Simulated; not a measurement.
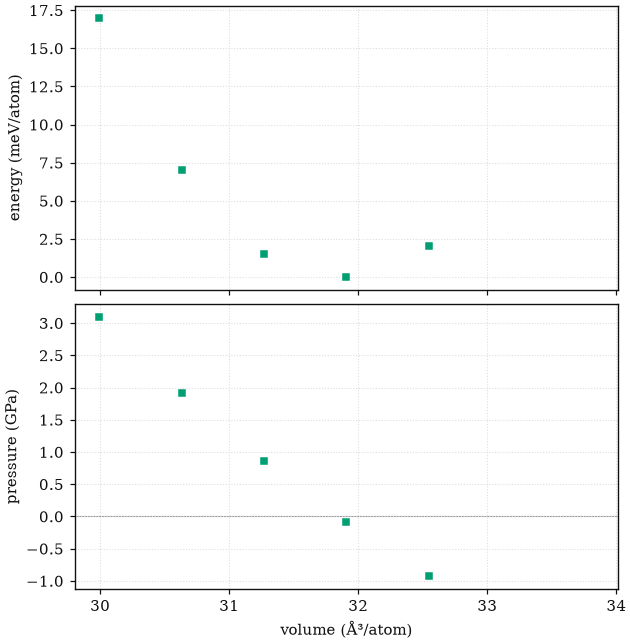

The picture above shows the energy and pressure against volume for Ge₂Sb₂Te₅, space group Cm (No. 8).

Cell as given: a = 7.495 Å, b = 7.495 Å, c = 9.672 Å, α = 130.12°, β = 130.12°, γ = 48.29°; 9 atoms.

Method: plane-wave DFT, no spin polarisation; energies at scaled volumes of the given cell, shape and fractions fixed, counted from the fit's minimum, third-order Birch-Murnaghan fit. Level: PBE.

| setting | value |
| --- | --- |
| k mesh | 5×5×4 |
| occupations | Fermi–Dirac |
| smearing width | 0.05 eV |
| potentials | built-in PAW |
| wave cutoff | 420 eV |
| density cutoff | 1680 eV |

The points at volume 33.18 Å³/atom and 33.82 Å³/atom are left out of the plot. What values does the calculation give there?

```
volume (Å³/atom)  energy (meV/atom)  pressure (GPa)
           33.18               7.26           -1.68
           33.82              15.36           -2.37
```

Note: the atomic fractions, and in a volume scan the shape, are frozen while scaling, which makes layered, chain and framework solids too stiff.

The PBE equation of state behind this (9 atoms in its input) took 2.3 min (wall time) on 4 threads of AMD EPYC 7R13 (Zen 3). The host was shared, so the time is rough. The program was a development build.
